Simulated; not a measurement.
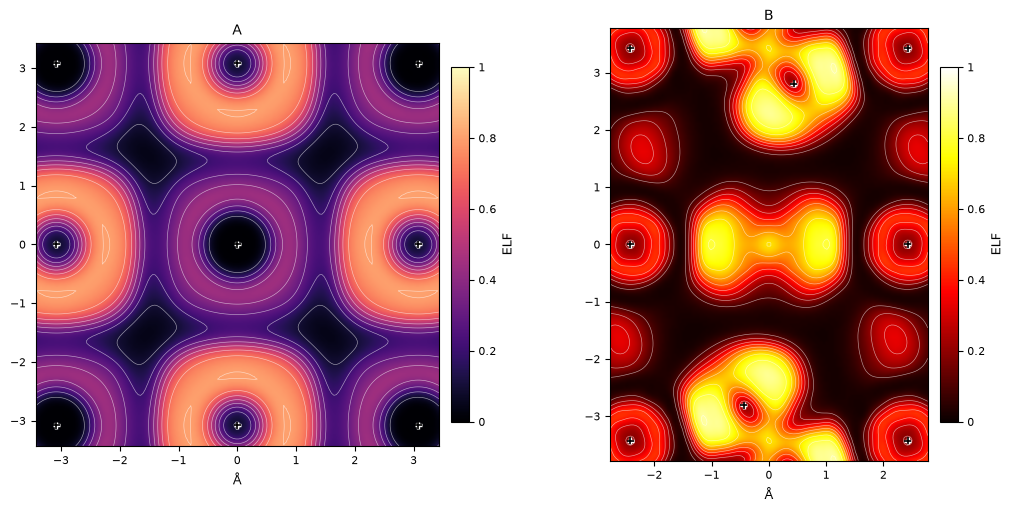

The ELF of 2 systems, each on a plane through atoms (crosses mark nuclei in the plane).

All numbers below come from Kohn-Sham DFT of a periodic cell, BLYP with D3(BJ), built-in PAW.

System 1: PbSe, the (010) plane of the conventional cell. Space group Fm-3m.

```yaml
crystal:
  lattice:
    - [6.15873, 0.00000, 0.00000]
    - [0.00000, 6.15873, 0.00000]
    - [0.00000, 0.00000, 6.15873]
  atoms:
    - { symbol: Pb, position: [0.00000, 0.00000, 0.00000] }
    - { symbol: Pb, position: [0.50000, 0.50000, 0.00000] }
    - { symbol: Pb, position: [0.50000, 0.00000, 0.50000] }
    - { symbol: Pb, position: [0.00000, 0.50000, 0.50000] }
    - { symbol: Se, position: [0.50000, 0.00000, 0.00000] }
    - { symbol: Se, position: [0.00000, 0.50000, 0.00000] }
    - { symbol: Se, position: [0.00000, 0.00000, 0.50000] }
    - { symbol: Se, position: [0.50000, 0.50000, 0.50000] }
```

System 2: MgO₂, the (011) plane of the conventional cell. Space group Pa-3; a cell that goes back to a database of computed crystals (as listed there, or changed since), not necessarily the ambient phase.

```
CELL_PARAMETERS angstrom
4.84508 0.00000 0.00000
0.00000 4.84508 0.00000
0.00000 0.00000 4.84508
ATOMIC_POSITIONS crystal
Mg 0.00000 0.00000 0.00000
Mg 0.50000 0.00000 0.50000
Mg 0.50000 0.50000 0.00000
Mg 0.00000 0.50000 0.50000
O 0.59017 0.90983 0.09017
O 0.90983 0.09017 0.59017
O 0.09017 0.59017 0.90983
O 0.40983 0.40983 0.40983
O 0.59017 0.59017 0.59017
O 0.90983 0.40983 0.09017
O 0.09017 0.90983 0.40983
O 0.40983 0.09017 0.90983
```

**Match each panel to its system.**

Panel A is system 1, PbSe: the plane holds Pb and Se. Pb–Se (3.08 Å): the ELF is about 0.25 at the midpoint. Panel B is system 2, MgO₂: the plane holds Mg and O. Mg–O (2.08 Å): the ELF peaks at about 0.90 in the valence shell of O, 0.8 Å from its nucleus, and is about 0.40 at the midpoint: a largely ionic contact.

Of two timed runs behind this (BLYP+D3(BJ) cell relaxation; inputs of 2 to 12 atoms), the shorter took 4.1 s of wall time and the longer 16 s, on 2 to 4 threads of Arm Neoverse V1. Launch command of the longer: `dft run input.yaml --threads 4 --pin off --max-ram 11264MiB --backend cpu --events-out ev --progress --plain --runs-dir out`. The hosts were shared, and the program was a development build.
